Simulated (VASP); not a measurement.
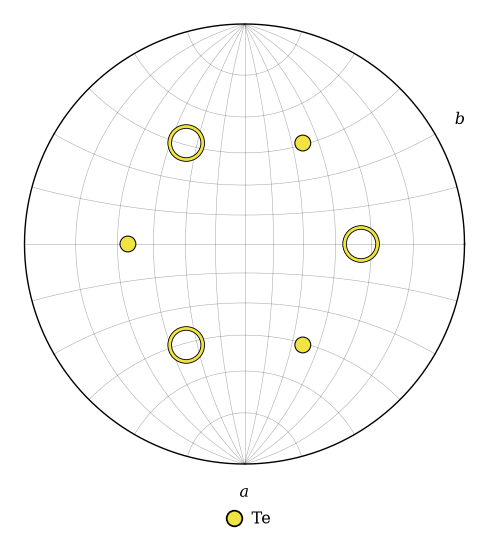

Crystal: Te, the end point of a relaxation with VASP Kohn-Sham DFT of a periodic cell, PBE, VASP PAW PBE potentials, recommended in VASP 6.6.1. Directions from one tellurium atom at (0, 0, 1/2) to its bonded neighbours, in stereographic projection down c (filled: above the plane of the page or in it, open: below). The drawing is computed from the coordinates (standard cell, symmetry found to 0.002 Å).

Neighbours are counted up to 3.68 Å for Te.

```cif
data_structure
_symmetry_space_group_name_H-M 'P 1'
_symmetry_Int_Tables_number 1
_cell_length_a 4.5915
_cell_length_b 4.5915
_cell_length_c 5.3962
_cell_angle_alpha 90.000
_cell_angle_beta 90.000
_cell_angle_gamma 120.000
_cell_volume 98.52
loop_
_atom_site_label
_atom_site_type_symbol
_atom_site_fract_x
_atom_site_fract_y
_atom_site_fract_z
_atom_site_occupancy
Te1 Te 0.00000 0.00000 0.50000 1
Te2 Te 0.66667 0.33333 0.83333 1
Te3 Te 0.33333 0.66667 0.16667 1
```

How many neighbours are there, and at what angles?

Answer. 6: 6 Te at 3.20 Å. Angles between bonds: 88° (6×), 92° (6×), 180° (3×).

What is the site's symmetry in the crystal?

Answer. Point group -3m (D3d), order 12: one threefold axis, three twofold axes, three mirror planes, an inversion centre. In No. 166, R-3m, hexagonal axes this is Wyckoff position 3b.

Run time: the PBE cell relaxation behind this took 92 s of wall time on one MPI rank of AMD EPYC 7R43 (Zen 3). Launch command: `mpirun -np 1 vasp_std > vasp.out`. The host was shared with other jobs.
